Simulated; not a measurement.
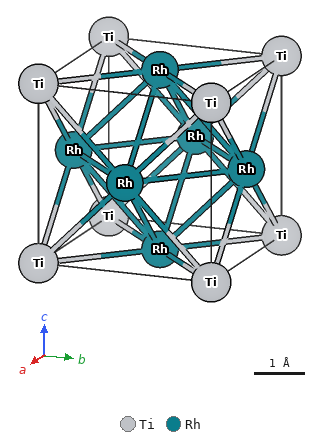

Lattice vibrations of solid TiRh₃, at the zone centre. A ball-and-stick model of the cell of the calculation, seen slightly off an axis.

The calculation used DFT PBEsol, scalar-relativistic, plane waves, PAW.

The input:
```yaml
crystal:
  lattice:
    - [3.8022578112, 0.0, 0.0]
    - [0.0, 3.8022578112, 0.0]
    - [0.0, 0.0, 3.8022578112]
  atoms:
    - { symbol: Ti, position: [0.0, 0.0, 0.0] }
    - { symbol: Rh, position: [0.0, 0.5, 0.5] }
    - { symbol: Rh, position: [0.5, 0.0, 0.5] }
    - { symbol: Rh, position: [0.5, 0.5, 0.0] }
basis:
  ecutwfc: 420
kpoints:
  mp_grid: { grid: [12, 12, 12] }
hamiltonian:
  xc: pbesol
scf:
  occupations: { method: fermi_dirac, width: 0.15 }
output:
  eigenvalues: true
phonons:
  method: dfpt
  eigenvectors: true
```

Run as
```bash
dft run input.yaml --threads 1 --pin off --max-ram 3072MiB --backend cpu --events-out ev --progress --plain --runs-dir out
```

The frequencies depend somewhat on the k-mesh and the smearing.

### List the optical modes.

The calculation's cell holds 4 atoms, so there are 9 optical modes, in 3 levels. The optical modes span T₂u + 2T₁u. No level is unstable.

| level | symmetry | frequency (cm⁻¹) | activity |
| --- | --- | --- | --- |
| 1 | T₂u | 170 | silent |
| 2 | T₁u | 182 | infrared-active |
| 3 | T₁u | 225 | infrared-active |

In this calculation the crystal has no gap, so free carriers would screen its infrared response.

The displacement patterns (one member of each degenerate set):

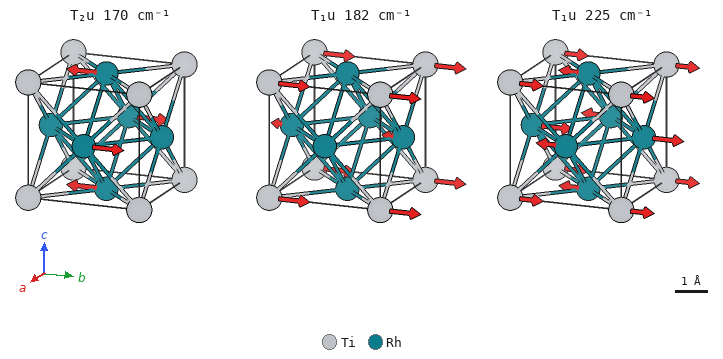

Time and hardware: a run of the PBEsol phonon calculation behind this needed 4.6 min of wall time on one thread of Arm Neoverse V2, with a peak memory of 2.2 GiB. The host was shared, so the time is rough. The program was a development build.
